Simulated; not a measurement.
The compound is LuAu₂ (space group I4/mmm, No. 139), taken as coordinates from a relaxation with DFT PBE, scalar-relativistic, plane waves, PAW.

```
Lu Au
1.0
     3.68420    0.00000    0.00000
     0.00000    3.68420    0.00000
     0.00000    0.00000    8.98310
Lu Au
2 4
Cartesian
  0.0000 0.0000 0.0000
  1.8421 1.8421 4.4915
  1.8421 1.8421 1.4768
  0.0000 0.0000 3.0148
  0.0000 0.0000 5.9683
  1.8421 1.8421 7.5063
```

Bonds are taken as Au–Au below 3.4 Å; Lu is left out of the net, as the electropositive filling of the structure. Simplification: prune 0- and 1-connected atoms, fold 2-connected ones into links.

Derive the underlying net.

The result is a uninodal 5-connected, three-periodic net: Au is a 5-connected node. It is a single net, without interpenetration.

```csv
node,links,point symbol,coordination sequence
Au,5,4⁴·6⁶,5 16 33 58
```

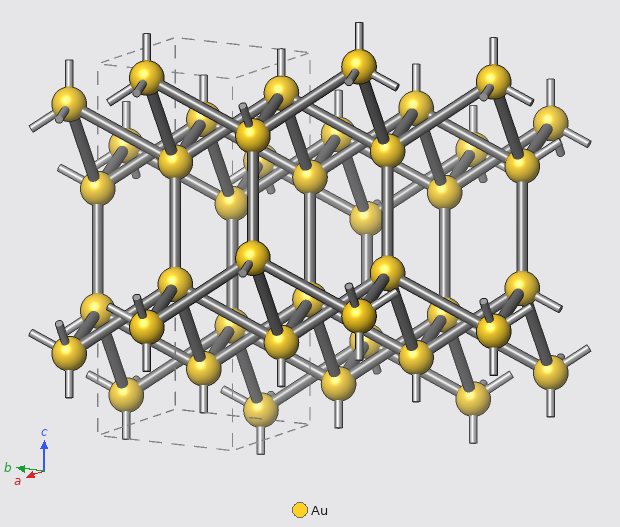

Nodes are coloured by element. Short stubs are edges that leave the cut-out.

Timing: the PBE cell relaxation behind this (3 atoms in its input) needed 11 min (wall time) on one thread of AMD EPYC 7R43 (Zen 3), with a peak memory of 1 GiB. The host was shared, and the program was a development build.
